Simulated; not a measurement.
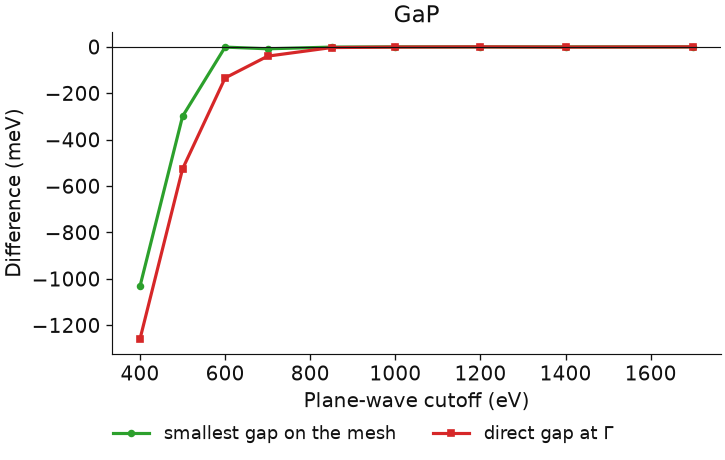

Gaps of zincblende GaP, space group F-43m, 2 atoms in the primitive cell (cubic a = 5.451 Å) as the plane-wave cutoff is raised, all else fixed. The plot shows differences from the last run. Method: PBE, PseudoDojo standard (PBE files), spin-orbit coupling, no magnetisation, 7×7×7 k mesh, Fermi-Dirac smearing of 0.05 eV.

### How well are these gaps converged with the plane-wave cutoff?

The smallest gap on the mesh starts −1032 meV from the last run and stays within 10 meV of it from 600 eV on. The direct gap at Γ starts −1259 meV from the last run and stays within 10 meV of it from 850 eV on. The approach isn't monotonic.

```
plane-wave cutoff  smallest gap on the mesh (eV)  direct gap at Γ (eV)
           400 eV                          0.533                 0.533
           500 eV                          1.265                 1.266
           600 eV                          1.564                 1.658
           700 eV                          1.556                 1.752
           850 eV                          1.564                 1.789
          1000 eV                          1.565                 1.791
          1200 eV                          1.565                 1.792
          1400 eV                          1.565                 1.791
          1700 eV                          1.565                 1.792
```

Measured GaP has its conduction bottom near X; the order of its valleys hangs on the functional and the volume. LDA, GGA and most meta-GGA functionals understate gaps.

Time and hardware: 9 timed runs behind this took 3.3 to 23 s of wall time each (median 6.5 s), on 2 threads of Intel Xeon at 2.5 GHz (Skylake/Cascade Lake). Launch command: `dft run input.yaml --threads 2 --pin off --max-ram 5632MiB --backend cpu --events-out ev --progress --plain --runs-dir out`. The hosts were shared, and the program was a development build.
